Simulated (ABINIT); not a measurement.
# SnSe₂: optical-spectrum calculation (part 2 of 2)

The same run, continued: SnSe₂ (3 atoms in the cell); Kohn-Sham DFT of a periodic cell, PBE, PseudoDojo NC SR PBE v0.4.1 standard, no spin polarisation (ABINIT 10.8.3); cutoff 1088.46 eV, 8×8×6 k-mesh, fixed occupations. The structure derives from an entry of the Crystallography Open Database.

Geometry of the input (Å; fractional positions):
```
3.8110  0.0000  0.0000
-1.9055  3.3004  0.0000
0.0000  0.0000  6.1360
Sn 0.0000  0.0000  0.0000
Se 0.6667  0.3333  0.7510
Se 0.3333  0.6667  0.2490
```

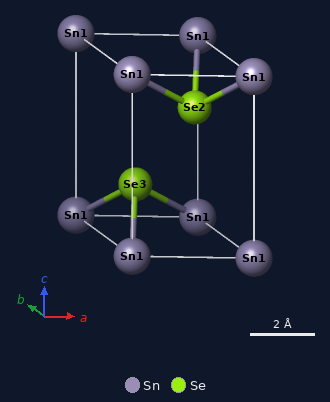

The structure (ball-and-stick view of the cell of the calculation, seen at an oblique angle; atoms are numbered from 1 in the order of the input). An atom can appear more than once, as a periodic image.

### The program's output, continued
```
 Cartesian components of stress tensor (hartree/bohr^3)
  sigma(1 1)= -1.74501525E-04  sigma(3 2)=  0.00000000E+00
  sigma(2 2)= -1.74501525E-04  sigma(3 1)=  0.00000000E+00
  sigma(3 3)= -2.21678353E-04  sigma(2 1)=  1.23291683E-13

--- !ResultsGS
iteration_state: {dtset: 1, }
comment   : Summary of ground state results
lattice_vectors:
- [  7.2017463,   0.0000000,   0.0000000, ]
- [ -3.6008731,   6.2368952,   0.0000000, ]
- [  0.0000000,   0.0000000,  11.5953595, ]
lattice_lengths: [   7.20175,    7.20175,   11.59536, ]
lattice_angles: [ 90.000,  90.000, 120.000, ] # degrees, (23, 13, 12)
lattice_volume:   5.2082339E+02
convergence: {deltae: -8.583E-12, res2:  5.469E-13, residm:  8.631E-12, diffor: null, }
etotal    :  -3.21311775E+02
entropy   :   0.00000000E+00
fermie    :   1.38948529E-01
cartesian_stress_tensor: # hartree/bohr^3
- [ -1.74501525E-04,   1.23291683E-13,   0.00000000E+00, ]
- [  1.23291683E-13,  -1.74501525E-04,   0.00000000E+00, ]
- [  0.00000000E+00,   0.00000000E+00,  -2.21678353E-04, ]
pressure_GPa:   5.5967E+00
xred      :
- [  0.0000E+00,   0.0000E+00,   0.0000E+00, Sn]
- [  6.6667E-01,   3.3333E-01,   7.5100E-01, Se]
- [  3.3333E-01,   6.6667E-01,   2.4900E-01, Se]
cartesian_forces: # hartree/bohr
- [ -4.98517096E-29,   8.63456938E-29,  -0.00000000E+00, ]
- [ -1.99406838E-28,   8.63456938E-28,  -1.58884636E-02, ]
- [  2.49258548E-28,  -9.49802632E-28,   1.58884636E-02, ]
force_length_stats: {min:   9.97034192E-29, max:   1.58884636E-02, mean:   1.05923090E-02, }
...

 Integrated electronic density in atomic spheres:
 ------------------------------------------------
 Atom  Sphere_radius  Integrated_density
    1        2.00000         10.49149017
    2        2.00000         13.23154311
    3        2.00000         13.23154311
================================================================================

 ----iterations are completed or convergence reached----

 Mean square residual over all n,k,spin=   13.928E-15; max=  86.315E-13
 reduced coordinates (array xred) for    3 atoms
       0.000000000000      0.000000000000      0.000000000000
       0.666666666667      0.333333333333      0.751000000000
       0.333333333333      0.666666666667      0.249000000000
 rms dE/dt=  8.6848E-02; max dE/dt=  1.8423E-01; dE/dt below (all hartree)
    1       0.000000000000      0.000000000000      0.000000000000
    2       0.000000000000     -0.000000000000      0.184232446923
    3      -0.000000000000      0.000000000000     -0.184232446923

 cartesian coordinates (angstrom) at end:
    1      0.00000000000000     0.00000000000000     0.00000000000000
    2      1.90549999868555     1.10014093717839     4.60813599687231
    3     -0.00000000001764     2.20028187435677     1.52786399896299

 cartesian forces (hartree/bohr) at end:
    1     -0.00000000000000     0.00000000000000    -0.00000000000000
    2     -0.00000000000000     0.00000000000000    -0.01588846356267
    3      0.00000000000000    -0.00000000000000     0.01588846356267
 frms,max,avg= 7.4898936E-03 1.5888464E-02   0.000E+00  0.000E+00  0.000E+00 h/b

 cartesian forces (eV/Angstrom) at end:
    1     -0.00000000000000     0.00000000000000    -0.00000000000000
    2     -0.00000000000000     0.00000000000000    -0.81701764596885
    3      0.00000000000000    -0.00000000000000     0.81701764596885
 frms,max,avg= 3.8514581E-01 8.1701765E-01   0.000E+00  0.000E+00  0.000E+00 e/A
 length scales=  1.000000000000  1.000000000000  1.000000000000 bohr
              =  0.529177210544  0.529177210544  0.529177210544 angstroms
 Fermi (or HOMO) energy (hartree) =   0.13895   Average Vxc (hartree)=  -0.36713
 Eigenvalues (hartree) for nkpt=  45  k points:
 kpt#   1, nband= 23, wtk=  0.00521, kpt=  0.0000  0.0000  0.0833 (reduced coord)
  -1.58369   -1.58369   -1.58369   -1.58369   -1.58172   -1.58172   -1.58170   -1.58170
  -1.58103   -1.58102   -0.64358   -0.64358   -0.64217   -0.64167   -0.64167   -0.37531
  -0.31109   -0.08162    0.11342    0.11342    0.12504    0.12504    0.13121
 prteigrs : prtvol=0 or 1, do not print more k-points.

--- !EnergyTerms
iteration_state     : {dtset: 1, }
comment             : Components of total free energy in Hartree
kinetic             :  2.04101523297072E+02
hartree             :  9.61145445115933E+01
xc                  : -7.05412161388888E+01
Ewald energy        : -1.70524007114037E+02
psp_core            :  8.10065318521657E+00
local_psp           : -2.59881265766469E+02
non_local_psp       : -1.28682006699450E+02
total_energy        : -3.21311774724963E+02
total_energy_eV     : -8.74333880742261E+03
band_energy         : -3.89051999171833E+01
...

 Cartesian components of stress tensor (hartree/bohr^3)
  sigma(1 1)= -1.74501525E-04  sigma(3 2)=  0.00000000E+00
  sigma(2 2)= -1.74501525E-04  sigma(3 1)=  0.00000000E+00
  sigma(3 3)= -2.21678353E-04  sigma(2 1)=  1.23291683E-13

-Cartesian components of stress tensor (GPa)         [Pressure=  5.5967E+00 GPa]
- sigma(1 1)= -5.13401212E+00  sigma(3 2)=  0.00000000E+00
- sigma(2 2)= -5.13401211E+00  sigma(3 1)=  0.00000000E+00
- sigma(3 3)= -6.52200232E+00  sigma(2 1)=  3.62736655E-09

================================================================================
== DATASET  2 ==================================================================

--- !DatasetInfo
iteration_state: {dtset: 2, }
dimensions: {natom: 3, nkpt: 45, mband: 33, nsppol: 1, nspinor: 1, nspden: 1, mpw: 6321, }
cutoff_energies: {ecut:  40.0, pawecutdg:  -1.0, }
electrons: {nelect:   4.60000000E+01, charge:   0.00000000E+00, occopt:   1.00000000E+00, tsmear:   1.00000000E-02, }
meta: {optdriver: 0, ionmov: 0, optcell: 0, iscf: -2, paral_kgb: 0, }
...

 mkfilename : getden/=0, take file _DEN from output of DATASET   1.

 Exchange-correlation functional for the present dataset will be:
  GGA: Perdew-Burke-Ernzerhof functional - ixc=11
  J.P.Perdew, K.Burke, M.Ernzerhof, PRL 77, 3865 (1996)

 Real(R)+Recip(G) space primitive vectors, cartesian coordinates (Bohr,Bohr^-1):
 R(1)=  7.2017463  0.0000000  0.0000000  G(1)=  0.1388552  0.0801681  0.0000000
 R(2)= -3.6008731  6.2368952  0.0000000  G(2)=  0.0000000  0.1603362  0.0000000
 R(3)=  0.0000000  0.0000000 11.5953595  G(3)=  0.0000000  0.0000000  0.0862414
 Unit cell volume ucvol=  5.2082339E+02 bohr^3
 Angles (23,13,12)=  9.00000000E+01  9.00000000E+01  1.20000000E+02 degrees

 getcut: wavevector=  0.0000  0.0000  0.0000  ngfft=  45  45  72
         ecut(hartree)=     40.000   => boxcut(ratio)=   2.14595
--------------------------------------------------------------------------------

================================================================================
 Non-SCF case, kpt    1 (  0.00000  0.00000  0.08333), residuals and eigenvalues=
  8.36E-13  8.04E-13  9.03E-13  5.26E-13  7.49E-13  2.63E-13  5.44E-13  3.05E-13
  1.35E-13  1.18E-13  7.25E-13  8.68E-13  4.91E-13  5.12E-13  3.61E-13  5.55E-13
  5.77E-13  6.81E-13  4.71E-13  8.47E-13  7.86E-13  5.27E-13  1.82E-13  8.59E-13
  7.62E-13  4.56E-13  5.18E-13  7.81E-13  9.23E-13  3.46E-10  2.43E-10  2.17E-06
  3.42E-07
 -1.5837E+00 -1.5837E+00 -1.5837E+00 -1.5837E+00 -1.5817E+00 -1.5817E+00
 -1.5817E+00 -1.5817E+00 -1.5810E+00 -1.5810E+00 -6.4358E-01 -6.4358E-01
 -6.4217E-01 -6.4167E-01 -6.4167E-01 -3.7531E-01 -3.1109E-01 -8.1623E-02
  1.1342E-01  1.1342E-01  1.2504E-01  1.2504E-01  1.3121E-01  1.8549E-01
  2.4794E-01  3.0901E-01  3.0901E-01  4.4014E-01  4.6633E-01  4.6633E-01
  4.8497E-01  5.2128E-01  5.3877E-01
 prteigrs : prtvol=0 or 1, do not print more k-points.

--- !ResultsGS
iteration_state: {dtset: 2, }
comment   : Summary of ground state results
lattice_vectors:
- [  7.2017463,   0.0000000,   0.0000000, ]
- [ -3.6008731,   6.2368952,   0.0000000, ]
- [  0.0000000,   0.0000000,  11.5953595, ]
lattice_lengths: [   7.20175,    7.20175,   11.59536, ]
lattice_angles: [ 90.000,  90.000, 120.000, ] # degrees, (23, 13, 12)
lattice_volume:   5.2082339E+02
convergence: {deltae:  0.000E+00, res2:  0.000E+00, residm:  1.000E-12, diffor:  0.000E+00, }
etotal    :  -3.21311775E+02
entropy   :   0.00000000E+00
fermie    :   1.38948529E-01
cartesian_stress_tensor: null
pressure_GPa: null
xred      :
- [  0.0000E+00,   0.0000E+00,   0.0000E+00, Sn]
- [  6.6667E-01,   3.3333E-01,   7.5100E-01, Se]
- [  3.3333E-01,   6.6667E-01,   2.4900E-01, Se]
cartesian_forces: null
force_length_stats: {min: null, max: null, mean: null, }
...

 Integrated electronic density in atomic spheres:
 ------------------------------------------------
 Atom  Sphere_radius  Integrated_density
    1        2.00000         10.49149017
    2        2.00000         13.23154311
    3        2.00000         13.23154311
================================================================================

 ----iterations are completed or convergence reached----

 Mean square residual over all n,k,spin=   53.531E-14; max=  99.996E-14
 reduced coordinates (array xred) for    3 atoms
       0.000000000000      0.000000000000      0.000000000000
       0.666666666667      0.333333333333      0.751000000000
       0.333333333333      0.666666666667      0.249000000000

 cartesian coordinates (angstrom) at end:
    1      0.00000000000000     0.00000000000000     0.00000000000000
    2      1.90549999868555     1.10014093717839     4.60813599687231
    3     -0.00000000001764     2.20028187435677     1.52786399896299
 length scales=  1.000000000000  1.000000000000  1.000000000000 bohr
              =  0.529177210544  0.529177210544  0.529177210544 angstroms
 Eigenvalues (hartree) for nkpt=  45  k points:
 kpt#   1, nband= 33, wtk=  0.00521, kpt=  0.0000  0.0000  0.0833 (reduced coord)
  -1.58369   -1.58369   -1.58369   -1.58369   -1.58172   -1.58172   -1.58170   -1.58170
  -1.58103   -1.58102   -0.64358   -0.64358   -0.64217   -0.64167   -0.64167   -0.37531
  -0.31109   -0.08162    0.11342    0.11342    0.12504    0.12504    0.13121    0.18549
   0.24794    0.30901    0.30901    0.44014    0.46633    0.46633    0.48497    0.52128
   0.53877
 prteigrs : prtvol=0 or 1, do not print more k-points.

================================================================================
== DATASET  3 ==================================================================

--- !DatasetInfo
iteration_state: {dtset: 3, }
dimensions: {natom: 3, nkpt: 45, mband: 29, nsppol: 1, nspinor: 1, nspden: 1, mpw: 6321, }
cutoff_energies: {ecut:  40.0, pawecutdg:  -1.0, }
electrons: {nelect:   4.60000000E+01, charge:   0.00000000E+00, occopt:   1.00000000E+00, tsmear:   1.00000000E-02, }
meta: {optdriver: 8, wfk_task: 7, }
...

 mkfilename : getwfk/=0, take file _WFK from output of DATASET   2.

 Exchange-correlation functional for the present dataset will be:
  GGA: Perdew-Burke-Ernzerhof functional - ixc=11
  J.P.Perdew, K.Burke, M.Ernzerhof, PRL 77, 3865 (1996)

--------------------------------------------------------------------------------

 Computation of velocity matrix elements (DDK)

 Parameters extracted from the Abinit header:
    ecut:     40.0
    nkpt:    384
    mband:   33
    nsppol:  1
    nspinor: 1
    useylm:  0
    inclvkb: 2
    bmin: 1, bmax: 33
    Computing diagonal and off-diagonal matrix elements
    Between band index bmin: 1, bmax: 33

== END DATASET(S) ==============================================================
================================================================================

 -outvars: echo values of variables after computation  --------
            acell      1.0000000000E+00  1.0000000000E+00  1.0000000000E+00 Bohr
           etotal1    -3.2131177472E+02
           etotal3     0.0000000000E+00
            fcart1    -4.9851709583E-29  8.6345693842E-29 -0.0000000000E+00
                      -1.9940683833E-28  8.6345693842E-28 -1.5888463563E-02
                       2.4925854791E-28 -9.4980263226E-28  1.5888463563E-02
            fcart3     0.0000000000E+00  0.0000000000E+00  0.0000000000E+00
                       0.0000000000E+00  0.0000000000E+00  0.0000000000E+00
                       0.0000000000E+00  0.0000000000E+00  0.0000000000E+00
            rprim      7.2017462609E+00  0.0000000000E+00  0.0000000000E+00
                      -3.6008731305E+00  6.2368952135E+00  0.0000000000E+00
                       0.0000000000E+00  0.0000000000E+00  1.1595359501E+01
           strten1    -1.7450152500E-04 -1.7450152476E-04 -2.2167835320E-04
                       0.0000000000E+00  0.0000000000E+00  1.2329168317E-13
           strten3     0.0000000000E+00  0.0000000000E+00  0.0000000000E+00
                       0.0000000000E+00  0.0000000000E+00  0.0000000000E+00
           xangst      0.0000000000E+00  0.0000000000E+00  0.0000000000E+00
                       1.9054999987E+00  1.1001409372E+00  4.6081359969E+00
                      -1.7639500433E-11  2.2002818744E+00  1.5278639990E+00
             xred      0.0000000000E+00  0.0000000000E+00  0.0000000000E+00
                       6.6666666667E-01  3.3333333333E-01  7.5100000000E-01
                       3.3333333333E-01  6.6666666667E-01  2.4900000000E-01
 Calculation completed.
```

### Summary

```json
{"quantity": "outcome", "value": "converged"}
{"quantity": "space group (tolerance 0.01 Å)", "value": "P-3m1 (164)"}
{"quantity": "electrons treated", "value": "46"}
{"quantity": "free energy", "value": "−8743.3388 eV"}
{"quantity": "Fermi energy", "value": "3.781 eV"}
{"quantity": "pressure", "value": "5.60 GPa"}
{"quantity": "largest force (length of the vector)", "value": "0.817 eV/Å"}
{"quantity": "hardware", "value": "4 threads of Intel Xeon @ 2.50GHz (Skylake/Cascade Lake), 32 GiB of memory available, shared host"}
```

Further notes kept with the run: Slow version without MPI-IO support. Processors send data to master. The cell is under a pressure of 5.6 GPa at this level, so it is not at its equilibrium volume.
